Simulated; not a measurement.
**Energy of Ta along a shift of atoms along one path**

System: Ta (Cmcm, 2 atoms in the cell).
Method: DFT r2SCAN, scalar-relativistic, plane waves, PAW, no spin polarisation.

The 7 runs differ only in the geometry, by a shift of atoms along one path in a fixed cell. The shift s is measured from run 4: Ta1 moves along the Cartesian direction (0.00, 1.00, 0.00), and Ta2 with it in fixed proportion. The structure derives from an entry of the Crystallography Open Database.

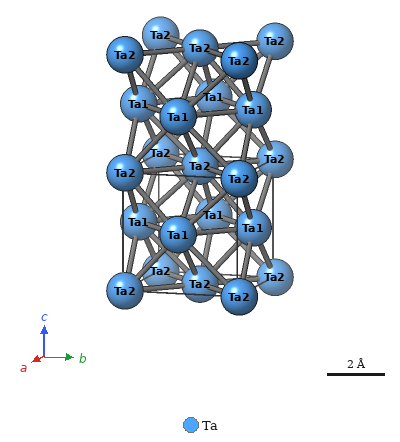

Figure 1. The structure of run 4 (ball-and-stick view of the cell 2 times as large as that of the calculation, set on its symmetry axes, repeated 1 × 1 × 2, seen slightly off an axis; atoms are numbered from 1 in the order of the input). An atom can appear more than once, as a periodic image.

**Input of run 4**
```yaml
crystal:
  lattice:
    - [0.0, -2.11, -2.11]
    - [0.0, 2.11, -2.11]
    - [4.22, 0.0, 0.0]
  atoms:
    - { symbol: Ta, position: [0.4822274882, 0.5177725118, 0.5] }
    - { symbol: Ta, position: [0.0177725118, -0.0177725118, 0.0] }
basis:
  ecutwfc: 500
kpoints:
  mp_grid: { grid: [16, 16, 12] }
hamiltonian:
  xc: r2scan
scf:
  occupations: { method: gaussian, width: 0.15 }
output:
  forces: true
  stress: true
  eigenvalues: true
```

Command:
```bash
dft run input.yaml --threads 2 --pin off --max-ram 5120MiB --backend cpu --events-out ev --progress --plain --runs-dir out
```

Lattice vectors (Å) and fractional positions of run 4:
```
   0.000000   -2.110000   -2.110000
   0.000000    2.110000   -2.110000
   4.220000    0.000000    0.000000
Ta  0.482227  0.517773  0.500000
Ta  0.017773 -0.017773  0.000000
```

Run 2 differs from it as follows:
```diff
-    - { symbol: Ta, position: [0.4822274882, 0.5177725118, 0.5] }
-    - { symbol: Ta, position: [0.0177725118, -0.0177725118, 0.0] }
+    - { symbol: Ta, position: [0.5355450237, 0.4644549763, 0.5] }
+    - { symbol: Ta, position: [-0.0355450237, 0.0355450237, 0.0] }
```

**Results, with one run withheld**

| run | shift s of Ta1 (Å) | free energy per atom, from the lowest run given (meV) | pressure (GPa) | force along the path (eV/Å) |
| --- | --- | --- | --- | --- |
| 1 | −0.3750 | 412.97 | 5.59 | 5.120 |
| 2 | −0.2250 | ? | ? | ? |
| 3 | −0.0375 | 0.00 | −1.46 | −0.698 |
| 4 | 0.0000 | 19.67 | −1.00 | −1.403 |
| 5 | 0.0375 | 52.71 | −0.25 | −2.125 |
| 6 | 0.1500 | 234.47 | 3.13 | −4.268 |
| 7 | 0.1875 | 319.56 | 4.39 | −4.789 |

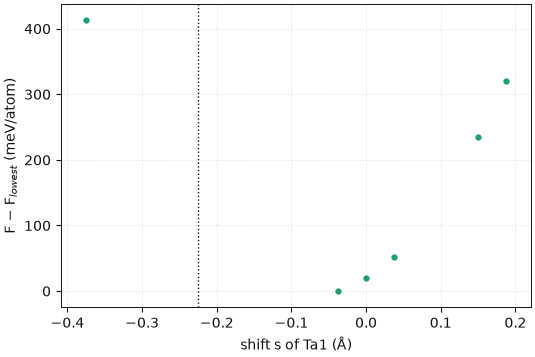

Figure 2. Free energy per atom of the runs given; the dotted line marks run 2.

What should run 2 give?

A cubic polynomial in the coordinate, fitted to the 6 runs given, misses them by at most 0.94 meV per atom. With x = s + 0.0063, it reads F = 15.502 + 658.06 x + 4712.7 x² + 10.839 x³ (meV per atom). At run 2 it gives 96.88 meV per atom, and the run itself gives 99.52. The slope of the fit gives a force −dF/ds of 2.803 eV/Å along the path (summed over the atoms that move), and the printed forces give 2.872 eV/Å. The fit has its minimum at s = −0.0761 Å. The fit misses that run by 2.64 meV per atom.

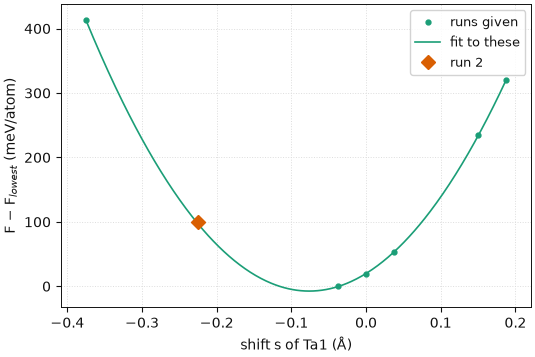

Figure 3. The fit and the withheld run.

**Output, shortened to warnings, some set-up lines, iterations and results (run 2)**
```
Basis set: ecut = 500 eV, 999 PW (Γ), exchange–correlation on 96×96×128 points (64 copies of the dense FFT grid, shifted against one another)
Symmetry: 8 space group operations
k-points: 511 of 3072
Initial density: superposition of atomic densities (neutral atoms: chi_scale 0, normalization atom), corrected by the library's trained network
[...]
SCF iter   1: F=—  HF=-19887.911631 eV  |F-HF|=—  |Δ(HF+E_count)|=         —  Δρ=6.75e-3  dr2=5.79e-3  dr2_τ=3.23e-2  ethr=1.77e-3  ⟨swp⟩=5.1  Hψ=41449  notcnv=0
SCF iter   2: F=—  HF=-19887.948309 eV  |F-HF|=—  |Δ(HF+E_count)|=   3.67e-2  Δρ=4.72e-3  dr2=3.25e-3  dr2_τ=6.23e-4  ethr=2.23e-5  ⟨swp⟩=2.2  Hψ=18111  notcnv=0
SCF iter   3: F=—  HF=-19887.951258 eV  |F-HF|=—  |Δ(HF+E_count)|=   2.95e-3  Δρ=5.20e-4  dr2=8.42e-5  dr2_τ=4.69e-5  ethr=1.25e-5  ⟨swp⟩=2.9  Hψ=15520  notcnv=0
SCF iter   4: F=—  HF=-19887.951252 eV  |F-HF|=—  |Δ(HF+E_count)|=   6.35e-6  Δρ=3.65e-4  dr2=1.63e-5  dr2_τ=5.23e-6  ethr=3.24e-7  ⟨swp⟩=2.9  Hψ=15899  notcnv=0
SCF iter   5: F=—  HF=-19887.951267 eV  |F-HF|=—  |Δ(HF+E_count)|=   1.51e-5  Δρ=4.50e-5  dr2=4.12e-7  dr2_τ=6.43e-8  ethr=6.26e-8  ⟨swp⟩=3.0  Hψ=15825  notcnv=0
SCF iter   6: F=-19887.951267 eV  HF=-19887.951267 eV  |F-HF|=2.48e-8  |Δ(HF+E_count)|=   2.26e-7  Δρ=1.17e-5  dr2=2.43e-8  dr2_τ=3.22e-9  ethr=3.85e-10  ⟨swp⟩=6.1  Hψ=40347  …
SCF 1 converged in 6 iterations: F = -19887.951267 eV  dr2 = 2.43e-8
SCF converged after 6 iterations
Free energy (F): -19887.951267 eV
Harris-Foulkes:  -19887.951267 eV  (|F-HF|=2.48e-8)
Internal energy: -19887.923406 eV  (E = F + TS)
E sigma→0 (E₀):  -19887.937336 eV
Entropy (-TS):   -0.027862 eV (-13.931 meV/atom)
Fermi energy:    18.014102 eV
--- Per-component energies (eV) ---
  E_band       = -256.070672
  E_kinetic    = 732.228780
  E_local      = -1155.649457  (includes V_loc(G=0)·N_el)
  E_nonlocal   = 29.190196
  E_hartree    = 399.481408
  E_xc         = -408.084114
  E_vxc        = -442.919778  (∫ρ·V_xc dr)
  E_paw        = -16845.505765  (= ΣΔE_a)
  E_vpaw       = -240.176711  (= ΣTr[D̂ρ^β])
  E_aug_tail   = 0.000165  (compensation charges beyond the density's cutoff)
  E_vtau       = 22.292884  (kinetic-family band-sum trace: ∫τ·v_τ [+ j·A + Jᵃ·Aᵃ] dr)
  E_ewald      = -2638.072059
  E_core_change = -1.512561  (= ΣΔE_core)
  E_smearing   = -0.027862  (= −TS)
  E_closure    = 0.000000  (closes the sum)
  Σ components = -19887.951267   (vs F -19887.951267, Δ=0.00e0)
--- Forces (eV/Å), atoms counted from 1 ---
  atom   1  Ta     0.00000000     1.43576720     0.00000000
  atom   2  Ta     0.00000000    -1.43576720     0.00000000
  max |Σ_I F_I| component: 4.44e-16 eV/Å
--- Stress (GPa, compression-positive) ---
        4.052903       0.000000       0.000000
        0.000000       0.846326       0.000000
        0.000000       0.000000      -2.668709
  P = ⅓ Tr σ = 0.7435 GPa (7.435 kbar)
```

Notes: Spin–orbit coupling is left out, which matters for Ta.

Cost: 7 timed runs behind this (r2SCAN single point; inputs of 2 atoms) needed 28 to 34 s of wall time each (median 31 s), on 2 threads of Intel Xeon at 2.5 GHz (Skylake/Cascade Lake). The hosts were shared, and the program was a development build.
